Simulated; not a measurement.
Cell and atoms:

```
CELL_PARAMETERS angstrom
3.66974 0.00000 0.00000
-1.83487 3.17809 0.00000
0.00000 0.00000 32.36426
ATOMIC_POSITIONS crystal
S 0.74904 0.25096 0.38798
Zr 0.08236 0.91764 0.43155
S 0.41565 0.58435 0.48080
Zr 0.74895 0.25105 0.52867
S 0.08228 0.91772 0.57390
Zr 0.41560 0.58440 0.61202
```

### Say what kind of structure these coordinates give.

Chemical formula ZrS. One cell contains 3 Zr, 3 S, 6 atoms in all. Zr takes three kinds of site: one a cell with six S in an octahedral arrangement at 2.55 to 2.65 Å; one a cell with six S in an octahedral arrangement at 2.58 to 2.62 Å; one a cell with three S in a trigonal pyramidal arrangement at 2.45 Å. S takes three kinds of site: one a cell with three Zr in a trigonal pyramidal arrangement at 2.55 Å; one a cell with six Zr in an octahedral arrangement at 2.62 to 2.65 Å; one a cell with six Zr in a distorted octahedral arrangement at 2.45 to 2.58 Å. Some metal-metal contacts may not be counted. The contacts within bonding distance build ZrS layers parallel to (001).

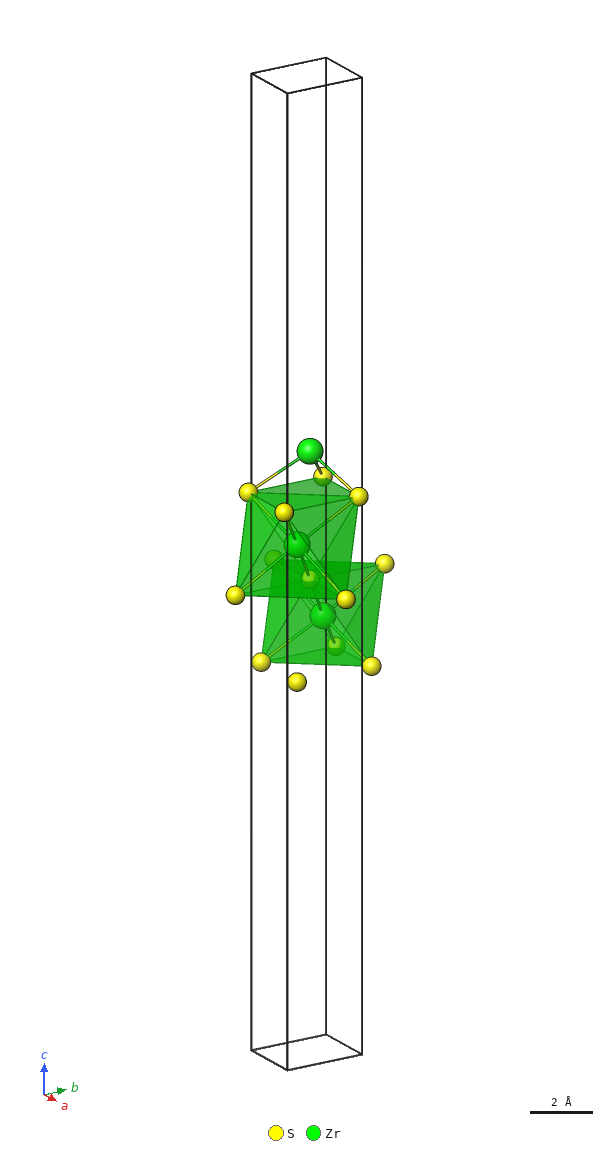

Shown here is a polyhedral view of the crystal, taken slightly off an axis. The lines enclose the simulation cell; boundary atoms appear with their images. Some atoms of the next cells are drawn as well.

The model was built from a structure based on an entry of the Crystallography Open Database, from which a slab or single sheet was cut. Earlier steps of the study, as a rule a relaxation of our own, may have changed the cell and positions, so they can lie some per cent off the listed ones. It went into a calculation with the program.

The PBE+D3(BJ) single point behind this (6 atoms in its input) took 16 s of wall time on 4 threads of Arm Neoverse V2, with a peak memory of 0.88 GiB. Launch command: `dft run input.yaml --threads 4 --pin off --max-ram 10240MiB --backend cpu --events-out ev --progress --plain --runs-dir out`. The host was shared, and the program was a development build.
